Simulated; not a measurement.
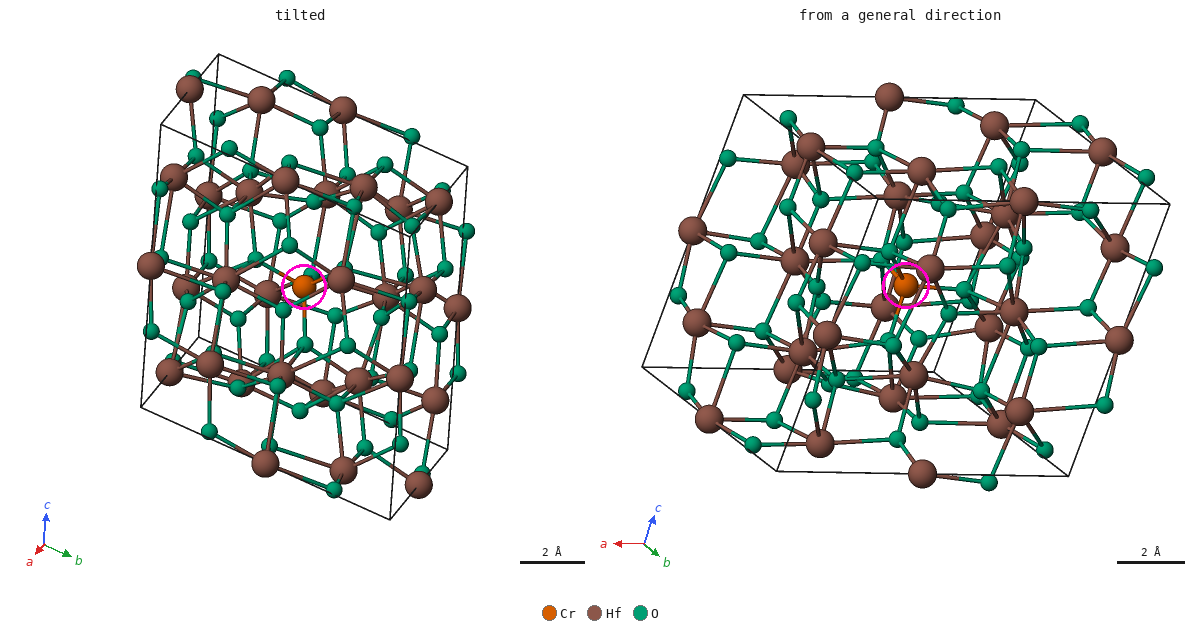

Structure drawing (ball-and-stick), viewed slightly off an axis and from a general direction. The box is the supercell; atoms on or close to its faces, edges and corners are drawn wherever they repeat. The host is HfO2, in a cell of 48 sites, and the cell is neutral. A ring marks the defect's site.

Describe the defect.

Answer. Chromium on a hafnium site (a substitutional impurity). It is bonded to four O in a distorted tetrahedral arrangement at about 1.8 Å. Some metal-metal contacts may not be counted.

The numbers come from an electronic-structure code, DFT PBE, scalar-relativistic, plane waves, PAW, using a kinetic-energy cutoff of 420 eV, k-point mesh 2×2×2, Gaussian smearing of 0.01 eV, collinear spins.

Is there a net spin in the supercell?

Answer. Yes, a net moment of 2.0 μB per cell in this solution.

The atoms were relaxed in the host's cell with DFT PBE, scalar-relativistic, plane waves, PAW.

The PBE relaxation behind this (48 atoms in its input) took 3.8 min of wall time on 4 threads of Arm Neoverse V1, with a peak memory of 4 GiB. The machine was shared, so the time is rough. The program was a development build.
